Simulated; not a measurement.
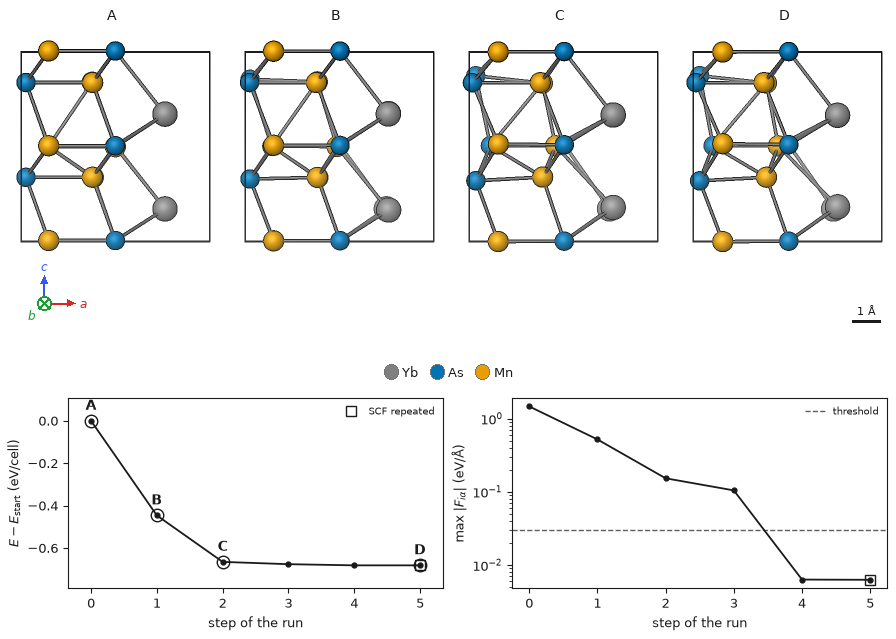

Frames of a relaxation of a defect cell of composition YbMn$_{2}$As$_{2}$, marked on the history of the run. The picture is a ball-and-stick view of the cell of the calculation (origin shifted), seen along the b axis.

Atoms near the defect were shaken at random by about 0.03 Å in each direction, so part of the fall in energy undoes that.

Level of theory: DFT PBE, scalar-relativistic, plane waves, PAW. Settings: plane-wave cutoff 420 eV; k-point mesh 3 × 3 × 3; occupations gaussian; smearing width 0.05 eV; collinear spin; atoms relaxed in a fixed cell; force threshold 0.03 eV/Å; at most 40 steps.

What happens along the run?

Over 4 accepted moves (5 points after the start) the energy falls by 0.681 eV per cell of the calculation. The largest force component goes from 1.5 to 0.0063 eV/Å. 1 step only repeated the SCF at the same geometry. A Mn atom moves most: 0.33 Å roughly along −a. By element the largest moves are Mn 0.33 Å, As 0.27 Å, Yb 0.12 Å. The cell doesn't change. Near-neighbour distances that change, for instance: As–Yb 3.488 → 3.197 Å, As–Mn 2.713 → 2.976 Å, As–Yb 3.455 → 3.197 Å, Mn–Yb 2.872 → 3.070 Å. Among the angles between lasting bonds that change: As–Mn–As 109.2° → 96.2°, As–Yb–As 180.0° → 170.7°, As–Yb–As 85.9° → 76.9°. The program noted that the starting moments weren't kept. Cost: 16 min on 8 threads of Arm Neoverse V1, on a shared host, peak memory 4.1 GiB. From step 0 to 1: an As atom moves most (0.12 Å), energy −0.446 eV per cell of the calculation. From step 1 to 2: As and Mn atoms move most (0.20 Å), energy −0.219 eV per cell of the calculation. From step 2 to 5: a Mn atom moves most (0.05 Å), energy −16.4 meV per cell of the calculation.

Limits of the set-up: the periodic images lie only 6.8 Å apart, so the values are limited by the cell's size; 4f states are treated without a Hubbard U.
